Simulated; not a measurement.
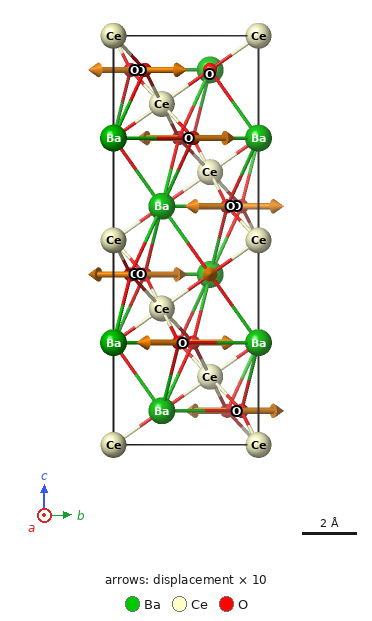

A relaxation of solid BaCeO$_{3}$ (set up in R-3c). The starting structure is drawn; orange arrows show the displacements (the part carried along by the change of the cell is left out), 10 times their true length.

The picture is a ball-and-stick view of the conventional cell (3 times the calculation's cell), seen along the a axis. Lengths and directions refer to the drawn axes.

These are results of DFT PBE+U, scalar-relativistic, plane waves, PAW, not measurements.

Input
```yaml
crystal:
  lattice:
    - [3.14129676, 1.81362853, 5.11694269]
    - [-3.14129676, 1.81362853, 5.11694269]
    - [0.0, -3.62725706, 5.11694269]
  atoms:
    - { symbol: Ba, position: [0.75, 0.75, 0.75] }
    - { symbol: Ba, position: [0.25, 0.25, 0.25] }
    - { symbol: Ce, position: [0.0, 0.0, 0.0] }
    - { symbol: Ce, position: [0.5, 0.5, 0.5] }
    - { symbol: O, position: [0.29914, 0.20086, 0.75] }
    - { symbol: O, position: [0.20086, 0.75, 0.29914] }
    - { symbol: O, position: [0.75, 0.29914, 0.20086] }
    - { symbol: O, position: [0.70086, 0.79914, 0.25] }
    - { symbol: O, position: [0.79914, 0.25, 0.70086] }
    - { symbol: O, position: [0.25, 0.70086, 0.79914] }
basis:
  ecutwfc: 420
kpoints:
  mp_grid: { grid: [6, 6, 6] }
hamiltonian:
  xc: pbe
  hubbard:
    sites: [{ species: Ce, l: f, u_eff: 5.0 }, { species: O, l: p, u_eff: 5.5 }]
scf:
  occupations: { method: gaussian, width: 0.02 }
output:
  forces: true
  stress: true
  eigenvalues: true
relax:
  adjacent_minimum: "off"
  f_tol: 0.005
  max_steps: 80
  cell: { stress_tol: 0.05 }
```

Run as
```bash
dft run input.yaml --threads 8 --pin off --max-ram 14336MiB --backend cpu --events-out ev --progress --plain --runs-dir out
```

> Describe the change and its energy.

The largest moves relative to the cell, 0.18 Å, are those of O5, O6, O7, O8, O9 and O10. O7 goes along +b. Ce and Ba stay in place. The volume changes by +0.6 %, with a = b 6.283 → 6.307 Å (+0.4 %), c 15.351 → 15.319 Å (−0.2 %). Near-neighbour distances that change, for instance: Ba1–O5 3.450 → 3.648 Å, Ba1–O5 (another image) 2.833 → 2.659 Å, Ce3–O10 2.241 → 2.278 Å, Ba1–O10 3.151 → 3.175 Å. Bond angles that change, for instance: Ce3–O8–Ce4 164.2° → 154.9°, Ba1–O8–Ba1 168.8° → 162.1°, Ba2–O8–Ce3 97.9° → 102.5°. The space group stays R-3c (No. 167). Over 3 accepted moves (7 points after the start) the energy falls by 0.277 eV per cell of the calculation. The largest force component goes from 0.38 to 0.0003 eV/Å. The pressure goes from 2.45 to 0.00 GPa. The line search rejected the trial steps at points 2, 5 of the run, counted from 0. The SCF was repeated twice at an unchanged geometry on a basis and grid sized afresh for the cell, which shifted the energy by 2.7 meV per cell of the calculation at most. Cost: 33 s on 8 threads of Intel(R) Xeon(R) Platinum 8259CL CPU @ 2.50GHz (Skylake/Cascade Lake), with other jobs on the host, peak memory 1.3 GiB.
